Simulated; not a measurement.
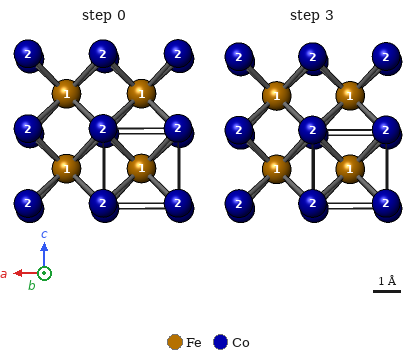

The structure of a crystal of FeCo (set up in Pm-3m) (coarse preliminary run) before (left) and after (right) a relaxation, at one scale.

Style: ball-and-stick. Shown: the cell of the calculation, repeated 2 × 1 × 2 with one cell outlined, from a free direction.

Level of theory: DFT PBEsol, scalar-relativistic, plane waves, PAW.

The input:
```yaml
crystal:
  lattice:
    - [2.857, 0.0, 0.0]
    - [0.0, 2.857, 0.0]
    - [0.0, 0.0, 2.857]
  atoms:
    - { symbol: Fe, position: [0.5, 0.5, 0.5], spin: 3.17 }
    - { symbol: Co, position: [0.0, 0.0, 0.0], spin: 2.08 }
basis:
  ecutwfc: 420
kpoints:
  mp_grid: { grid: [8, 8, 8] }
hamiltonian:
  xc: pbesol
scf:
  occupations: { method: gaussian, width: 0.1 }
output:
  forces: true
  stress: true
  eigenvalues: true
  populations: true
magnetization:
  spin_polarized: true
relax:
  adjacent_minimum: "off"
  f_tol: 0.05
  max_steps: 80
  cell: { stress_tol: 0.5 }
```

Run as
```bash
dft run input.yaml --threads 2 --pin off --max-ram 5120MiB --backend cpu --events-out ev --progress --plain --runs-dir out
```

What changed between the two?

Over 2 accepted moves (3 points after the start) the energy falls by 22.5 meV per atom. All forces vanish by symmetry, so only the cell relaxes. The pressure goes from −10.79 to 0.42 GPa. The SCF was repeated once at an unchanged geometry on a basis and grid sized afresh for the cell, which shifted the energy by 0.5 meV per atom at most. The atoms keep their places relative to the cell (all moves are under 0.005 Å). The volume changes by −5.6 %, with a = b = c 2.857 → 2.802 Å (−1.9 %). Some distances before and after: Fe1–Co2 2.474 → 2.427 Å. The space group stays Pm-3m (No. 221).

Timing: a run of the PBEsol cell relaxation behind this (2 atoms in its input) took 3.7 s of wall time on 2 threads of AMD EPYC 9R45 (Zen 5), with a peak memory of 0.4 GiB. The host was shared with other jobs. The program was a development build.
